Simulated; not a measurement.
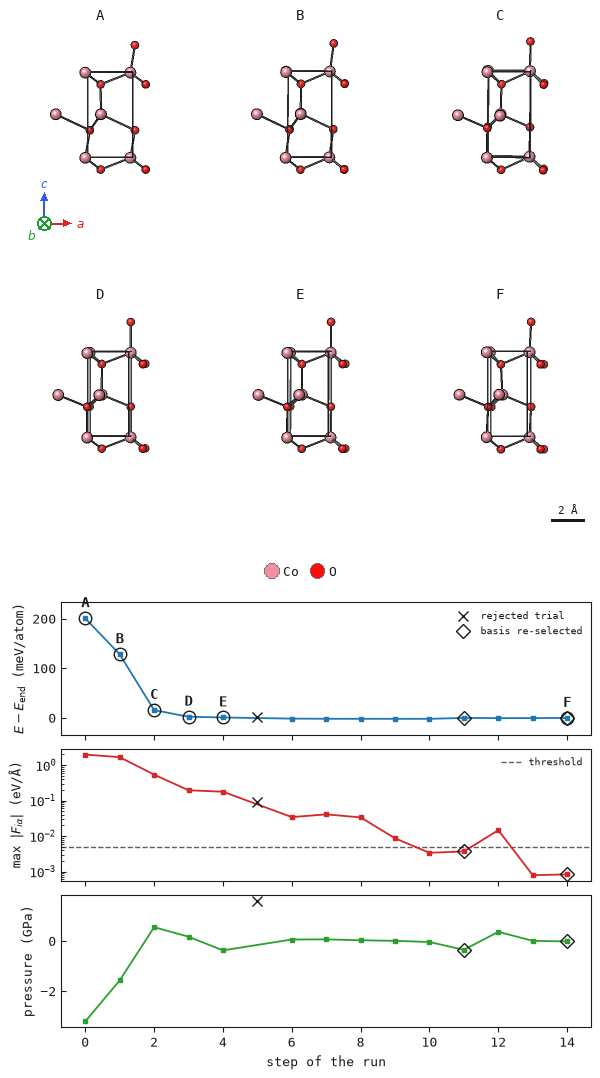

Frames of a relaxation of a crystal of CoO (set up in P1), marked on the history of the run. A ball-and-stick model of the cell of the calculation, seen along the b axis.

Case: cure: more steps.

Computed with an electronic-structure code, DFT PBEsol, scalar-relativistic, plane waves, PAW. Set-up: plane-wave cutoff 420 eV; k-point mesh 6 × 6 × 4; occupations gaussian; smearing width 0.1 eV; collinear spin; cell and atoms relaxed; force threshold 0.005 eV/Å; at most 100 steps.

Describe the path.

The energy falls by 201 meV per atom in 11 accepted moves (14 points after the start). Largest force component: 2 eV/Å at the start, 0.00083 eV/Å at the end. The pressure goes from −3.20 to −0.01 GPa. The line search rejected the trial step at point 5 of the run, counted from 0. At 2 points the geometry stayed and the basis and grid were re-selected for the new cell (energy shift of 1.8 meV per atom at most each time). A Co atom moves most relative to the cell: 0.21 Å roughly along [1 3 −1]. By element the largest moves are Co 0.21 Å, O 0.20 Å. Cell: a 3.198 → 2.813 Å (−12.0 %), b 3.198 → 3.166 Å (−1.0 %), c 5.229 → 5.211 Å (−0.3 %), γ 120.0° → 116.4°. Volume −10.2 %. Some distances before and after: Co–O 2.332 → 1.926 Å, Co–O 2.285 → 1.926 Å, Co–O 2.082 → 1.900 Å, Co–O 1.729 → 1.900 Å. Among the angles between lasting bonds that change: O–Co–O 130.0° → 107.3°, O–Co–O 111.5° → 93.9°, Co–O–Co 111.5° → 93.9°. The space group (tolerance 0.01 Å) goes from P1 (No. 1) to Cmc2_1 (No. 36). Energy changes below include the shifts from bases selected anew. From step 0 to 1: an O atom moves most (0.05 Å), volume −4.2 %, energy −72.6 meV per atom. From step 1 to 2: an O atom moves most (0.19 Å), volume −5.0 %, energy −112 meV per atom. From step 2 to 3: an O atom moves most (0.12 Å), energy −13.5 meV per atom. From step 3 to 4: an O atom moves most (0.02 Å), energy −1.4 meV per atom. From step 4 to 14: an O atom moves most (0.08 Å), volume −1.4 %, energy −1.1 meV per atom.

```tsv
step	E − E(0), meV/atom	largest force component, eV/Å	pressure, GPa	volume, Å³/atom	note
0	0.00	1.9890	-3.20	11.575	
1	-72.59	1.6785	-1.57	11.084	
2	-185.09	0.5411	0.55	10.533	
3	-198.62	0.1954	0.17	10.535	
4	-200.01	0.1781	-0.37	10.540	
5	-199.91	0.0912	1.60	10.261	rejected
6	-202.34	0.0343	0.06	10.439	
7	-202.67	0.0409	0.07	10.434	
8	-202.74	0.0337	0.03	10.434	
9	-202.77	0.0087	0.01	10.435	
10	-202.76	0.0034	-0.04	10.437	
11	-200.95	0.0037	-0.35	10.437	same geometry, new basis
12	-201.34	0.0146	0.37	10.370	
13	-201.26	0.0008	0.01	10.396	
14	-201.10	0.0008	-0.01	10.396	same geometry, new basis
```

The PBEsol cell relaxation behind this (4 atoms in its input) needed 3.2 min of wall time on one thread of Intel Xeon 6975P-C (Granite Rapids), with a peak memory of 0.52 GiB. Command: `dft run input.yaml --threads 1 --pin off --max-ram 2560MiB --backend cpu --events-out ev --progress --plain --runs-dir out`. The host was shared, so the time is rough. The program was a development build.
